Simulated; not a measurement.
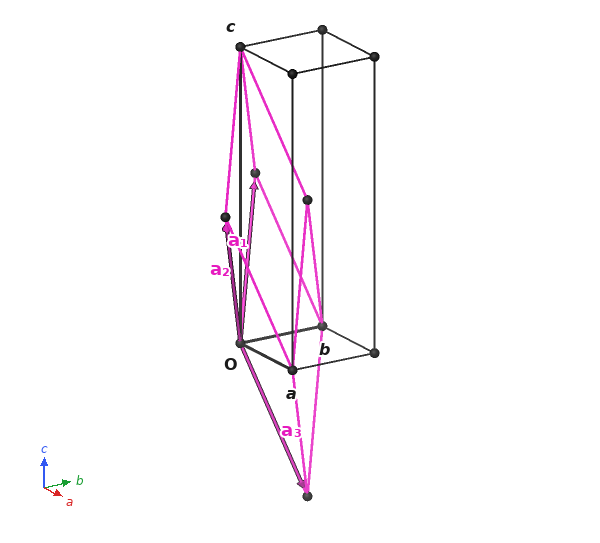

For Sr₂TiO₄, the end point of a relaxation with DFT PBE, scalar-relativistic, plane waves, PAW: the conventional cell (thin) and a primitive cell (coloured, vectors a₁, a₂, a₃), with the lattice points alone. Geometry calculated from the standardised cell; symmetry tolerance 0.002 Å.

a = 3.920 Å, b = 3.920 Å, c = 12.652 Å, α = 90.00°, β = 90.00°, γ = 90.00°.

> What is the centring, and how are the primitive vectors built?

I, body-centred tetragonal, with lattice points at (0, 0, 0), (1/2, 1/2, 1/2). a₁ = −1/2 a + 1/2 b + 1/2 c; a₂ = 1/2 a − 1/2 b + 1/2 c; a₃ = 1/2 a + 1/2 b − 1/2 c.

> Give the primitive cell's size and content.

Edges 6.907, 6.907, 6.907 Å; angles 147.03°, 147.03°, 47.32°; volume 97.20 Å³, 1/2 of the conventional cell; 7 of its 14 atoms.

The PBE cell relaxation behind this (7 atoms in its input) needed 96 s of wall time on one thread of Intel Xeon 6975P-C (Granite Rapids). The host was shared, and the program was a development build.
